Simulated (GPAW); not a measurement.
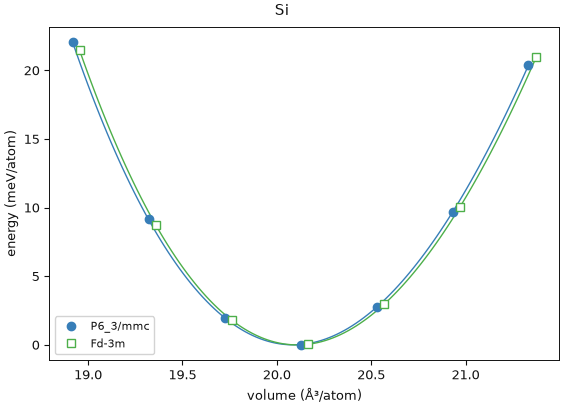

The picture above shows the energy against volume, with one curve for each structure, for Si. Each energy curve has its own zero, so the curves don't rank the structures.

How it was computed, with GPAW 26.7.0: PAW DFT in plane waves, on a grid or in atomic orbitals, no spin polarisation; energies at scaled volumes of the given cell, shape and fractions fixed, counted from the fit's minimum, third-order Birch-Murnaghan fit. Level: PBEsol.

occupations Fermi–Dirac; smearing width 0.05 eV; potentials PAW data sets made by gpaw setup for the functional; wave cutoff 600 eV.

Settings that differ: P6_3/mmc: k mesh 8×8×4; Fd-3m: k mesh 8×8×8.

Give the values behind the plot as a table.

P6_3/mmc:
```tsv
volume (Å³/atom)	energy (meV/atom)
18.92	22.07
19.32	9.15
19.72	1.98
20.13	0.02
20.53	2.74
20.93	9.66
21.33	20.37
```

Fd-3m:
```tsv
volume (Å³/atom)	energy (meV/atom)
18.95	21.47
19.36	8.76
19.76	1.80
20.16	0.04
20.57	2.96
20.97	10.07
21.37	20.97
```

Keep in mind: the atomic fractions, and in a volume scan the shape, are frozen while scaling, which makes layered, chain and framework solids too stiff.

Time and hardware: of two timed runs behind this (PBEsol equation of state; inputs of 2 to 4 atoms), the shorter took 55 s of wall time and the longer 7.4 min, on one thread of Arm Neoverse V2 or Intel Xeon at 2.5 GHz (Skylake/Cascade Lake). The hosts were shared, so the times are rough.
